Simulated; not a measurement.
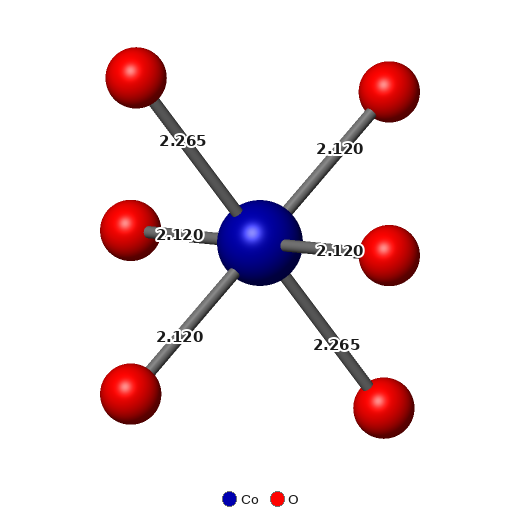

The surroundings of site Co1 (at 0.000, 0.000, 0.000) in CoO (I4/mmm), with bond lengths in Å.

Origin of the cell: the geometry relaxed with DFT PBE+U, scalar-relativistic, plane waves, PAW.

```
CELL_PARAMETERS angstrom
2.99770 0.00000 0.00000
0.00000 2.99770 0.00000
0.00000 0.00000 4.53074
ATOMIC_POSITIONS crystal
Co 0.00000 0.00000 0.00000
O 0.50000 0.50000 0.00000
Co 0.50000 0.50000 0.50000
O 0.00000 0.00000 0.50000
```

Bond valence s = exp((R0 − d)/b), R0 fitted to published crystal structures with b = 0.37 Å; R0 in Å: Co2+–O 1.696.

Calculate the bond-valence sum of Co1 from the bonds drawn.

4 × 0.318 + 2 × 0.215 = 1.70 v.u., against a formal valence of 2: underbonded (bonds long for this ion) by 0.30.

And over the whole structure?

```tsv
site	x, y, z	formal valence	bond-valence sum	difference
Co1	0.000, 0.000, 0.000	+2	1.74	-0.26
O1	0.500, 0.500, 0.000	−2	1.74	-0.26
```

These sums include all anions within 5 Å. The global instability index (root mean square of the differences over all atoms) is 0.26 v.u.: above 0.2, which by the usual rule of thumb marks a strained structure, or a parameter that doesn't suit the bond. Cells relaxed with PBE tend to have slightly long bonds, which would lower such sums; a cell held at other lengths needn't follow.

A run of the PBE+U cell relaxation behind this (2 atoms in its input) needed 7.7 min of wall time on one thread of Arm Neoverse V1, with a peak memory of 0.84 GiB. The command was `dft run input.yaml --threads 1 --pin off --max-ram 2560MiB --backend cpu --events-out ev --progress --plain --runs-dir out`. The host was shared with other jobs. The program was a development build.
